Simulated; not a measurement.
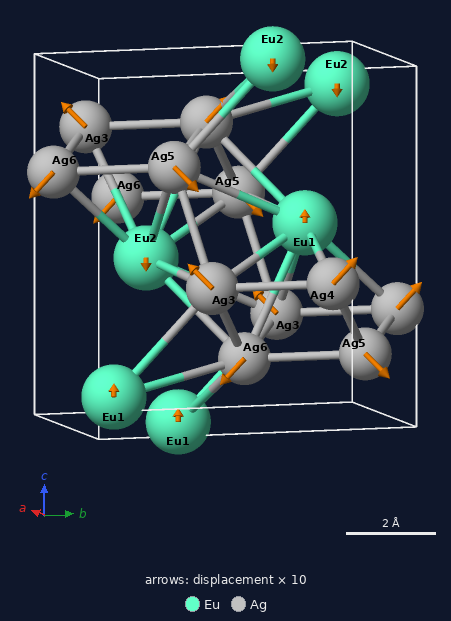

A relaxation of solid EuAg2 (set up in Imma). The starting structure is drawn; orange arrows show the displacements (the part carried along by the change of the cell is left out), magnified 10 times.

Style: ball-and-stick. Shown: the conventional cell (2 times the calculation's cell), from a free direction. Lengths and directions refer to the drawn axes.

These are results of DFT r2SCAN, scalar-relativistic, plane waves, PAW, not measurements.

Input
```yaml
crystal:
  lattice:
    - [-2.38439555, 3.75643885, 4.09556181]
    - [2.38439555, -3.75643885, 4.09556181]
    - [2.38439555, 3.75643885, -4.09556181]
  atoms:
    - { symbol: Eu, position: [0.29, 0.04, 0.25], spin: 7.55 }
    - { symbol: Eu, position: [0.71, 0.96, 0.75], spin: 7.55 }
    - { symbol: Ag, position: [0.89, 0.33, 0.56] }
    - { symbol: Ag, position: [0.27, 0.33, 0.94] }
    - { symbol: Ag, position: [0.11, 0.67, 0.44] }
    - { symbol: Ag, position: [0.73, 0.67, 0.06] }
basis:
  ecutwfc: 500
kpoints:
  mp_grid: { grid: [8, 8, 8] }
hamiltonian:
  xc: r2scan
scf:
  occupations: { method: gaussian, width: 0.05 }
  lower_state_search: "off"
output:
  forces: true
  stress: true
  eigenvalues: true
  populations: true
  hubbard: { sites: [{ species: Eu, l: f }] }
  write_density: true
  write_potential: true
  elf: true
  volumetric_format: npy
magnetization:
  spin_polarized: true
relax:
  adjacent_minimum: "off"
  f_tol: 0.005
  max_steps: 80
  cell: { stress_tol: 0.05 }
```

Launched with:
```bash
dft run input.yaml --threads 8 --pin off --max-ram 14336MiB --backend cpu --events-out ev --progress --plain --runs-dir out
```

**Which element moves most?**

Silver: up to 0.083 Å, against 0.032 Å for europium.

**What did the optimiser do to the structure, and how much energy did it gain?**

The largest moves relative to the cell, 0.083 Å, are those of Ag3, Ag4, Ag5 and Ag6. Ag3 goes along [0 −1 1]. By element the largest moves are Ag 0.083 Å, Eu 0.032 Å. The drawn cell changes as follows: a 4.769 → 4.752 Å (−0.3 %), b 7.513 → 7.448 Å (−0.9 %), c 8.191 → 8.215 Å (+0.3 %); the volume changes by −0.9 %. Some distances before and after: Ag3–Ag5 2.927 → 2.786 Å, Eu1–Ag5 3.350 → 3.459 Å, Ag3–Ag4 2.855 → 2.948 Å, Eu1–Ag5 (another image) 3.499 → 3.416 Å. The space group stays Imma (No. 74). Over 4 accepted moves (5 points after the start) the energy falls by 14.1 meV per atom. The largest force component goes from 0.39 to 0.00065 eV/Å. The pressure goes from 0.11 to −0.01 GPa. The SCF was repeated once at an unchanged geometry on a basis and grid sized afresh for the cell, which shifted the energy by 0.1 meV per atom at most.

Limits of the set-up: 4f states are treated without a Hubbard U.

The r2SCAN cell relaxation behind this (6 atoms in its input) took 6.2 min on 8 threads of Arm Neoverse V1, with a peak memory of 2.5 GiB. The host was shared, and the program was a development build.
